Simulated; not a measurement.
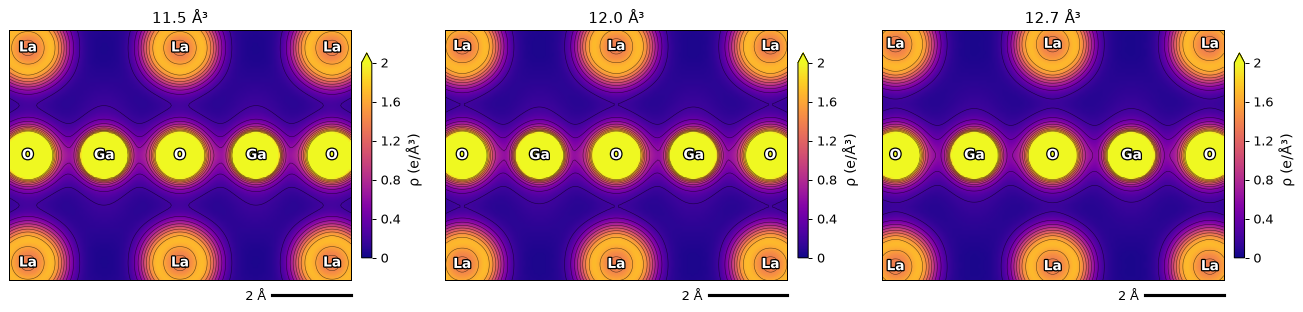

LaGaO$_{3}$. The valence pseudo-density of cells scaled evenly to different volumes (given per atom above each panel), on the (101) plane of each (indices in the axes of the cell below), at one length scale and on one colour scale.

A structure from a database of computed crystals, not necessarily the ambient phase.

Computed with Kohn-Sham DFT of a periodic cell, PBE, built-in PAW.

In a PAW calculation such maps are meaningful between the atoms, not at the nuclei.

The largest cell:

```yaml
crystal:
  lattice:
    - [3.99021, 0.00000, 0.00000]
    - [0.00000, 3.99021, 0.00000]
    - [0.00000, 0.00000, 3.99021]
  atoms:
    - { symbol: La, position: [0.50000, 0.50000, 0.50000] }
    - { symbol: Ga, position: [0.00000, 0.00000, 0.00000] }
    - { symbol: O, position: [0.50000, 0.00000, 0.00000] }
    - { symbol: O, position: [0.00000, 0.00000, 0.50000] }
    - { symbol: O, position: [0.00000, 0.50000, 0.00000] }
```

| volume (Å³/atom) | Ga–O contact in the plane (Å) | ρ at its midpoint (e/Å³) | pressure (GPa) | gap on the mesh (eV) | 
| --- | --- | --- | --- | --- |
| 11.51 | 1.930 | 0.693 | 8.0 | 3.47 | 
| 11.75 | 1.944 | ? | ? | ? | 
| 11.99 | 1.957 | 0.659 | 0.1 | 3.43 | 
| 12.71 | 1.995 | 0.613 | −9.0 | 2.87 | 

> What values belong in the row with question marks?

Over the known rows ln ρ falls by 1.89 per Å of Ga–O distance (a least-squares line), which gives 0.675 e/Å³ at 1.944 Å; the calculation gives 0.676 e/Å³. For the pressure, a straight line in volume between the neighbouring rows gives 4.0 GPa; the calculation gives 3.8. For the gap on the mesh, a straight line in volume between the neighbouring rows gives 3.45 eV; the calculation gives 3.45.

Run times: 4 timed runs behind this (PBE single point; inputs of 5 atoms) needed 1.6 to 1.8 s of wall time each, on 2 threads of Arm Neoverse V1. Launch command: `dft run input.yaml --threads 2 --pin off --max-ram 5120MiB --backend cpu --events-out ev --progress --plain --runs-dir out`. The hosts were shared, so the times are rough. The program was a development build.
